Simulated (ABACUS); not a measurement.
# Electronic-structure run, with input and output: NiSi$_{2}$ (part 2 of 2)

NiSi$_{2}$ (3 atoms in the cell); Kohn-Sham DFT of a periodic cell, PBE, PseudoDojo NC SR 0.4.1 PBE standard, spin-polarised (ABACUS 3.10.1); cutoff 1360.57 eV, 8×8×8 k-mesh, fermi-dirac of 0.05 eV, collinear spins. The structure derives from an entry of the Crystallography Open Database.

Geometry of the input (Å; fractional positions):
```
0.0000  2.7030  2.7030
2.7030  0.0000  2.7030
2.7030  2.7030  0.0000
Ni 0.0000  0.0000  0.0000
Si 0.7500  0.7500  0.7500
Si 0.2500  0.2500  0.2500
```

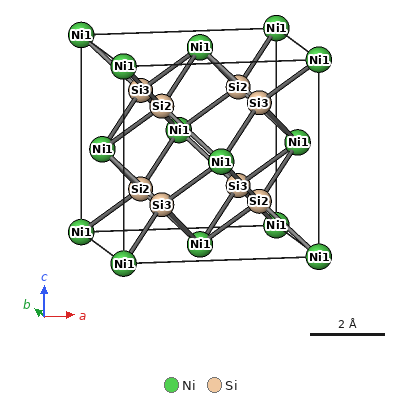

*The input geometry (ball-and-stick view of the cell 4 times as large as that of the calculation, set on its symmetry axes, seen slightly off an axis; atoms are numbered from 1 in the order of the input). An atom can appear more than once, as a periodic image.*

### Output, continued
```
----------------------------------------------------------
 E_KohnSham     -352.5771183861      -4797.0577944716
 E_Harris       -352.4426596449      -4795.2283894455
 E_Fermi        0.9782216366         13.3093881647
----------------------------------------------------------

 LCAO ALGORITHM --------------- ION=   1  ELEC=   7--------------------------------
          total magnetism (Bohr mag/cell) = 0.000408284
       absolute magnetism (Bohr mag/cell) = 0.00271007
                        nelec for spin up = 13.0002
                      nelec for spin down = 12.9998

 Density error is 0.00108418667048
----------------------------------------------------------
     Energy           Rydberg                 eV
----------------------------------------------------------
 E_KohnSham     -352.5771228062      -4797.0578546106
 E_Harris       -352.4058673930      -4794.7278051774
 E_Fermi        0.9783174666         13.3106919989
----------------------------------------------------------

 LCAO ALGORITHM --------------- ION=   1  ELEC=   8--------------------------------
          total magnetism (Bohr mag/cell) = -0.000822393
       absolute magnetism (Bohr mag/cell) = 0.00142019
                        nelec for spin up = 12.9996
                      nelec for spin down = 13.0004

 Density error is 0.000359774957251
----------------------------------------------------------
     Energy           Rydberg                 eV
----------------------------------------------------------
 E_KohnSham     -352.5771271423      -4797.0579136064
 E_Harris       -352.5383222432      -4796.5299458678
 E_Fermi        0.9789305317         13.3190331777
----------------------------------------------------------

 LCAO ALGORITHM --------------- ION=   1  ELEC=   9--------------------------------
          total magnetism (Bohr mag/cell) = -0.00012696
       absolute magnetism (Bohr mag/cell) = 0.000169699
                        nelec for spin up = 12.9999
                      nelec for spin down = 13.0001

 Density error is 0.000134533136218
----------------------------------------------------------
     Energy           Rydberg                 eV
----------------------------------------------------------
 E_KohnSham     -352.5771282368      -4797.0579284970
 E_Harris       -352.5867324083      -4797.1885999546
 E_Fermi        0.9791617998         13.3221797408
----------------------------------------------------------

 LCAO ALGORITHM --------------- ION=   1  ELEC=  10--------------------------------
          total magnetism (Bohr mag/cell) = 0.000230208
       absolute magnetism (Bohr mag/cell) = 0.000321196
                        nelec for spin up = 13.0001
                      nelec for spin down = 12.9999

 Density error is 6.50493813449e-05
----------------------------------------------------------
     Energy           Rydberg                 eV
----------------------------------------------------------
 E_KohnSham     -352.5771282849      -4797.0579291513
 E_Harris       -352.5842867309      -4797.1553248056
 E_Fermi        0.9791843104         13.3224860134
----------------------------------------------------------

 LCAO ALGORITHM --------------- ION=   1  ELEC=  11--------------------------------
          total magnetism (Bohr mag/cell) = 4.48292e-05
       absolute magnetism (Bohr mag/cell) = 6.80097e-05
                        nelec for spin up = 13
                      nelec for spin down = 13

 Density error is 1.59282765483e-05
----------------------------------------------------------
     Energy           Rydberg                 eV
----------------------------------------------------------
 E_KohnSham     -352.5771283094      -4797.0579294848
 E_Harris       -352.5762704699      -4797.0462579799
 E_Fermi        0.9791663819         13.3222420837
----------------------------------------------------------

 LCAO ALGORITHM --------------- ION=   1  ELEC=  12--------------------------------
          total magnetism (Bohr mag/cell) = -1.02351e-05
       absolute magnetism (Bohr mag/cell) = 1.87404e-05
                        nelec for spin up = 13
                      nelec for spin down = 13

 Density error is 5.88898697501e-06
----------------------------------------------------------
     Energy           Rydberg                 eV
----------------------------------------------------------
 E_KohnSham     -352.5771283108      -4797.0579295047
 E_Harris       -352.5776531024      -4797.0650696607
 E_Fermi        0.9791716448         13.3223136894
----------------------------------------------------------

 LCAO ALGORITHM --------------- ION=   1  ELEC=  13--------------------------------
          total magnetism (Bohr mag/cell) = 2.54934e-06
       absolute magnetism (Bohr mag/cell) = 2.57551e-06
                        nelec for spin up = 13
                      nelec for spin down = 13

 Density error is 2.81801234293e-06
----------------------------------------------------------
     Energy           Rydberg                 eV
----------------------------------------------------------
 E_KohnSham     -352.5771283112      -4797.0579295092
 E_Harris       -352.5773147023      -4797.0604654903
 E_Fermi        0.9791712217         13.3223079325
----------------------------------------------------------

 LCAO ALGORITHM --------------- ION=   1  ELEC=  14--------------------------------
          total magnetism (Bohr mag/cell) = -2.15005e-06
       absolute magnetism (Bohr mag/cell) = 2.15624e-06
                        nelec for spin up = 13
                      nelec for spin down = 13

 Density error is 1.2821128966e-06
----------------------------------------------------------
     Energy           Rydberg                 eV
----------------------------------------------------------
 E_KohnSham     -352.5771283112      -4797.0579295094
 E_Harris       -352.5771783093      -4797.0586097680
 E_Fermi        0.9791710062         13.3223050013
----------------------------------------------------------

 LCAO ALGORITHM --------------- ION=   1  ELEC=  15--------------------------------
          total magnetism (Bohr mag/cell) = 7.71389e-07
       absolute magnetism (Bohr mag/cell) = 8.75433e-07
                        nelec for spin up = 13
                      nelec for spin down = 13

 Density error is 5.20524662417e-07
----------------------------------------------------------
     Energy           Rydberg                 eV
----------------------------------------------------------
 E_KohnSham     -352.5771283111      -4797.0579295082
 E_Harris       -352.5771841209      -4797.0586888399
 E_Fermi        0.9791711407         13.3223068306
----------------------------------------------------------

 LCAO ALGORITHM --------------- ION=   1  ELEC=  16--------------------------------
          total magnetism (Bohr mag/cell) = 3.54485e-08
       absolute magnetism (Bohr mag/cell) = 8.03069e-08
                        nelec for spin up = 13
                      nelec for spin down = 13

 Density error is 9.22229199712e-08
----------------------------------------------------------
     Energy           Rydberg                 eV
----------------------------------------------------------
 E_KohnSham     -352.5771283111      -4797.0579295086
 E_KS(sigma->0) -352.5767392953      -4797.0526366766
 E_Harris       -352.5771407661      -4797.0580989669
 E_band         -25.0750387875       -341.1634050813
 E_one_elec     -261.1393348640      -3552.9829260804
 E_Hartree      143.6207141564       1954.0600633567
 E_xc           -49.2642656788       -670.2747210180
 E_Ewald        -185.7934638931      -2527.8497601030
 E_entropy(-TS) -0.0007780317        -0.0105856639
 E_descf        0.0000000000         0.0000000000
 E_exx          0.0000000000         0.0000000000
 E_Fermi        0.9791710006         13.3223049250
----------------------------------------------------------

 charge density convergence is achieved
 final etot is -4797.0579295 eV
 EFERMI = 13.322304925 eV

 STATE ENERGY(eV) AND OCCUPATIONS    NSPIN == 2
SPIN UP :
 1/29 kpoint (Cartesian) = 0.0000 0.0000 0.0000 (1150 pws)
       1       -91.2423     0.00195312
       2       -51.6360     0.00195312
       3       -51.6360     0.00195312
       4       -51.6360     0.00195312
       5      -0.470508     0.00195312
       6        8.18204     0.00195312
       7        8.18204     0.00195312
       8        8.18204     0.00195312
       9        9.91284     0.00195312
      10        9.91284     0.00195312
      11        13.0840     0.00193665
      12        15.1159    5.14633e-19
      13        15.1159    5.14633e-19
      14        15.1159    5.14633e-19
      15        15.6749    7.17797e-24
      16        15.6749    7.17797e-24
      17        15.6749    7.17797e-24
      18        18.1262    3.66693e-45
      19        18.1262    3.66693e-45
      20        18.1262    3.66693e-45
      21        20.3745    1.08598e-64
      22        20.3745    1.08598e-64
      23        22.6059    4.51446e-84
      24        26.3188        0.00000

 2/29 kpoint (Cartesian) = 0.023122 0.023122 0.023122 (1130 pws)
       1       -91.2423      0.0156250
       2       -51.6361      0.0156250
       3       -51.6360      0.0156250
       4       -51.6360      0.0156250
       5      -0.239036      0.0156250
       6        7.71773      0.0156250
       7        8.25481      0.0156250
       8        8.25481      0.0156250
       9        9.87241      0.0156250
      10        9.87241      0.0156250
      11        12.5337      0.0156250
      12        13.9895    2.50266e-08
      13        14.2672    9.70024e-11
      14        14.2672    9.70024e-11
      15        16.3964    3.11015e-29
      16        16.3964    3.11015e-29
      17        17.4387    2.75058e-38
      18        17.6301    5.98569e-40
      19        17.6301    5.98569e-40
      20        17.8928    3.12371e-42
      21        21.7547    8.92828e-76
      22        21.7547    8.92828e-76
      23        23.6418        0.00000
      24        27.0673        0.00000

 3/29 kpoint (Cartesian) = 0.046245 0.046245 0.046245 (1125 pws)
       1       -91.2423      0.0156250
       2       -51.6365      0.0156250
       3       -51.6361      0.0156250
       4       -51.6361      0.0156250
       5       0.446166      0.0156250
       6        6.48577      0.0156250
       7        8.42806      0.0156250
       8        8.42806      0.0156250
       9        9.82984      0.0156250
      10        9.82984      0.0156250
      11        10.9357      0.0156250
      12        13.2687      0.0116430
      13        13.2687      0.0116430
      14        14.4852    1.23978e-12
      15        15.8803    9.44018e-25
      16        15.8803    9.44018e-25
      17        16.8633    2.73545e-33
      18        18.8643    1.13991e-50
      19        18.8643    1.13991e-50
      20        19.5782    7.18096e-57
      21        24.2118        0.00000
      22        24.2118        0.00000
      23        26.3649        0.00000
      24        28.5708        0.00000

 4/29 kpoint (Cartesian) = 0.069367 0.069367 0.069367 (1120 pws)
       1       -91.2423      0.0156250
       2       -51.6369      0.0156250
       3       -51.6361      0.0156250
       4       -51.6361      0.0156250
       5        1.55064      0.0156250
       6        4.81588      0.0156250
       7        8.57273      0.0156250
       8        8.57273      0.0156250
       9        9.94420      0.0156250
      10        9.94420      0.0156250
      11        9.97344      0.0156250
      12        12.3713      0.0156250
      13        12.3713      0.0156250
      14        15.0012    4.08033e-17
      15        15.3825    1.99205e-20
      16        15.3825    1.99205e-20
      17        16.2413    6.91794e-28
      18        20.8931    2.72126e-68
      19        20.8931    2.72126e-68
      20        21.5460    5.80710e-74
      21        26.2938        0.00000
      22        26.2938        0.00000
      23        26.6090        0.00000
      24        27.6207        0.00000

 5/29 kpoint (Cartesian) = 0.092490 0.092490 0.092490 (1106 pws)
       1       -91.2423     0.00781250
       2       -51.6370     0.00781250
       3       -51.6361     0.00781250
       4       -51.6361     0.00781250
       5        2.76315     0.00781250
       6        3.36693     0.00781250
       7        8.61388     0.00781250
       8        8.61388     0.00781250
       9        9.67892     0.00781250
      10        10.0931     0.00781250
      11        10.0931     0.00781250
      12        11.9426     0.00781250
      13        11.9426     0.00781250
      14        15.1911    4.58008e-19
      15        15.2290    2.14700e-19
      16        15.2290    2.14700e-19
      17        16.0068    3.76139e-26
      18        22.6076    1.74428e-83
      19        22.6076    1.74428e-83
      20        23.4438        0.00000
      21        24.5020        0.00000
      22        24.5614        0.00000
      23        24.5614        0.00000
      24        30.1675        0.00000

 6/29 kpoint (Cartesian) = 0.0000 0.0000 0.046245 (1126 pws)
       1       -91.2423      0.0117188
       2       -51.6361      0.0117188
       3       -51.6360      0.0117188
       4       -51.6360      0.0117188
       5      -0.161914      0.0117188
       6        7.75053      0.0117188
       7        8.21260      0.0117188
       8        8.21260      0.0117188
       9        9.71368      0.0117188
      10        9.97131      0.0117188
      11        13.0305      0.0116846
      12        13.2669     0.00880809
      13        13.2669     0.00880809
      14        14.3487    1.42451e-11
      15        16.0965    9.38825e-27
      16        16.3857    2.88831e-29
      17        17.8571    4.78648e-42
      18        17.8571    4.78648e-42
      19        18.6015    1.63818e-48
      20        18.6015    1.63818e-48
      21        20.4666    1.03417e-64
      22        22.5499    8.30380e-83
      23        23.8920        0.00000
      24        27.4610        0.00000

[... levels at 52 further k points ...]

-------------------------------------------------
 Total Magnetism (uB)
-------------------------------------------------
                        Ni1         0.0000002869
                        Si1        -0.0000001257
                        Si2        -0.0000001257
-------------------------------------------------

 correction force for each atom along direction 1 is -1.54020e-14
 correction force for each atom along direction 2 is -8.50512e-14
 correction force for each atom along direction 3 is -2.70756e-14
------------------------------------------------------------------------------------------
 TOTAL-FORCE (eV/Angstrom)
------------------------------------------------------------------------------------------
                       Ni1         0.0000000000         0.0000000000         0.0000000000
                       Si1         0.0000000000         0.0000000000         0.0000000000
                       Si2         0.0000000000         0.0000000000         0.0000000000
------------------------------------------------------------------------------------------

----------------------------------------------------------------
 TOTAL-STRESS (KBAR)
----------------------------------------------------------------
        35.7590148716         0.0000000000         0.0000000000
         0.0000000000        35.7590148716         0.0000000000
        -0.0000000000         0.0000000000        35.7590148716
----------------------------------------------------------------
 TOTAL-PRESSURE: 35.759015 KBAR

 --------------------------------------------
 !FINAL_ETOT_IS -4797.0579295085753984 eV
 --------------------------------------------
```

### Standard output
```
ABACUS v3.10.1

               Atomic-orbital Based Ab-initio Computation at UStc

%%%%%%%%%%%%%%%%%%%%%%%%%%%%%%%%%%%%%%%%%%%%%%%%%%%%%%%%%%%%%%%%%%%%%%%%%%%%%%%%%%%%%%%%%%%%%%%%%%%%%%%%%
 Warning: the number of valence electrons in pseudopotential > 10 for Ni: [Ar] 3d8 4s2
 Pseudopotentials with additional electrons can yield (more) accurate outcomes, but may be less efficient.
 If you're confident that your chosen pseudopotential is appropriate, you can safely ignore this warning.
%%%%%%%%%%%%%%%%%%%%%%%%%%%%%%%%%%%%%%%%%%%%%%%%%%%%%%%%%%%%%%%%%%%%%%%%%%%%%%%%%%%%%%%%%%%%%%%%%%%%%%%%%

 UNIFORM GRID DIM        : 45 * 45 * 45
 UNIFORM GRID DIM(BIG)   : 15 * 15 * 15
 ---------------------------------------------------------
 Self-consistent calculations for electrons
 ---------------------------------------------------------
 SPIN    KPOINTS         PROCESSORS  THREADS     NBASE
 2       58              4           4           93
 ---------------------------------------------------------
 Use Systematically Improvable Atomic bases
 ---------------------------------------------------------
 ELEMENT ORBITALS        NBASE       NATOM       XC
 Ni      4s3p3d1f-7au    35          1
 Si      3s3p2d1f-7au    29          2
 ---------------------------------------------------------
 Initial plane wave basis and FFT box
 ---------------------------------------------------------
 -------------------------------------------
 SELF-CONSISTENT :
 -------------------------------------------
 START CHARGE      : atomic
 ITER      TMAG       AMAG        ETOT/eV          EDIFF/eV         DRHO
 GE1      1.60e-01   2.06e-01  -4.79595011e+03   0.00000000e+00   8.2659e-02
 GE2     -3.89e-02   8.91e-02  -4.79617375e+03  -2.23641193e-01   7.8370e-02
 GE3     -2.69e-02   3.16e-02  -4.79699436e+03  -8.20602387e-01   3.2233e-02
 GE4     -1.72e-03   6.76e-03  -4.79704222e+03  -4.78620744e-02   2.5081e-02
 GE5      1.08e-03   1.34e-02  -4.79705672e+03  -1.45017654e-02   5.3557e-03
 GE6      2.01e-03   5.29e-03  -4.79705779e+03  -1.07362274e-03   2.2308e-03
 GE7      4.08e-04   2.71e-03  -4.79705785e+03  -6.01390063e-05   1.0842e-03
 GE8     -8.22e-04   1.42e-03  -4.79705791e+03  -5.89957468e-05   3.5977e-04
 GE9     -1.27e-04   1.70e-04  -4.79705793e+03  -1.48906255e-05   1.3453e-04
 GE10     2.30e-04   3.21e-04  -4.79705793e+03  -6.54287014e-07   6.5049e-05
 GE11     4.48e-05   6.80e-05  -4.79705793e+03  -3.33516277e-07   1.5928e-05
 GE12    -1.02e-05   1.87e-05  -4.79705793e+03  -1.98630881e-08   5.8890e-06
 GE13     2.55e-06   2.58e-06  -4.79705793e+03  -4.49264801e-09   2.8180e-06
 GE14    -2.15e-06   2.16e-06  -4.79705793e+03  -2.82288952e-10   1.2821e-06
 GE15     7.71e-07   8.75e-07  -4.79705793e+03   1.19566773e-09   5.2052e-07
 GE16     3.54e-08   8.03e-08  -4.79705793e+03  -3.28692616e-10   9.2223e-08
----------------------------------------------------------------
 TOTAL-STRESS (KBAR)
----------------------------------------------------------------
        35.7590148716         0.0000000000         0.0000000000
         0.0000000000        35.7590148716         0.0000000000
        -0.0000000000         0.0000000000        35.7590148716
----------------------------------------------------------------
 TOTAL-PRESSURE: 35.759015 KBAR
```

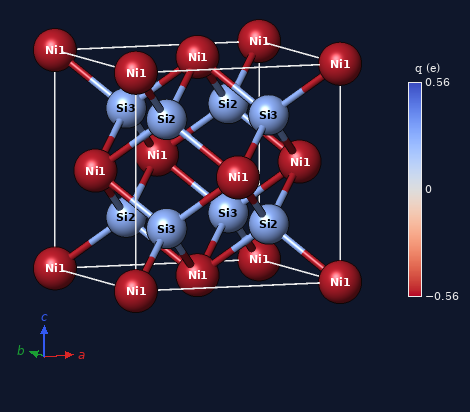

*Mulliken charges, as the colour of each atom (ball-and-stick view of the cell 4 times as large as that of the calculation, set on its symmetry axes, seen slightly off an axis; atoms are numbered from 1 in the order of the input; Mulliken charges depend strongly on the basis).*

By element: Ni −0.53 and Si +0.27 e.

### Key numbers

| quantity | value |
| --- | --- |
| outcome | converged |
| space group (tolerance 0.01 Å) | Fm-3m (225) |
| electrons treated | 26 |
| free energy | −4797.0579 eV |
| Fermi energy | 13.322 eV |
| gap on the k-point mesh | none (metallic) |
| net moment of the cell | 0.00 μB |
| integrated absolute moment | 0.00 μB |
| pressure | 3.58 GPa |
| largest force (length of the vector) | under 0.001 eV/Å |

### Notes

Points of doubt noted for this run: home made orbitals.

Hardware: 4 MPI ranks of Intel Xeon Platinum 8488C (Sapphire Rapids). The host was shared with other jobs.
